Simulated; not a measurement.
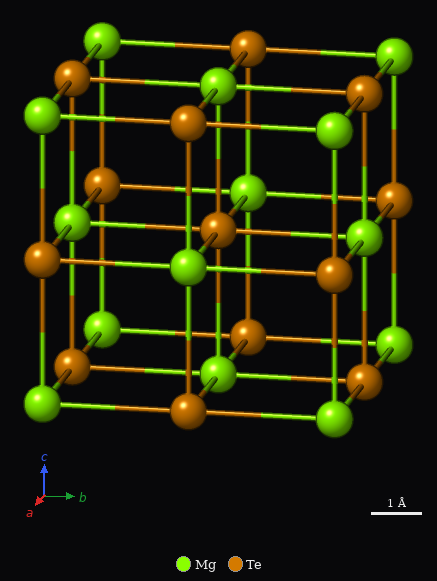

Normal modes of a crystal of MgTe, at the zone centre. The picture is a ball-and-stick view of the conventional cell (4 times the calculation's cell), seen slightly off an axis. Lengths and directions refer to the drawn axes.

The calculation used DFT PBE, scalar-relativistic, plane waves, PAW. (plane-wave cutoff 420 eV; k-point mesh 12 × 12 × 12; occupations fixed; no spin polarisation)

Frequencies are those without the non-analytic (LO–TO) term.

Which optical modes does it have, at what frequencies, and is it stable there?

Answer. The calculation's cell holds 2 atoms, so there are 3 optical modes, in 1 level. The optical modes span T₁u. No level is unstable.

```
level  symmetry  frequency (cm⁻¹)         activity
    1       T₁u               139  infrared-active
```

The modes drawn as arrows (one member of each degenerate set):

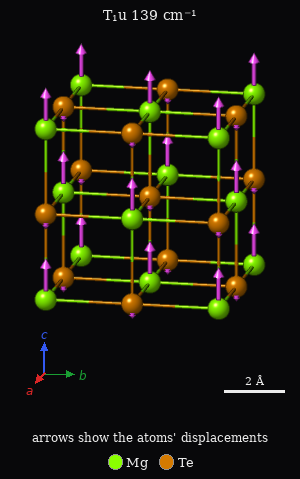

Run time: the PBE phonon run behind this needed 80 s on one thread of Intel Xeon 6975P-C (Granite Rapids), with a peak memory of 0.95 GiB. The host was shared with other jobs. The program was a development build.
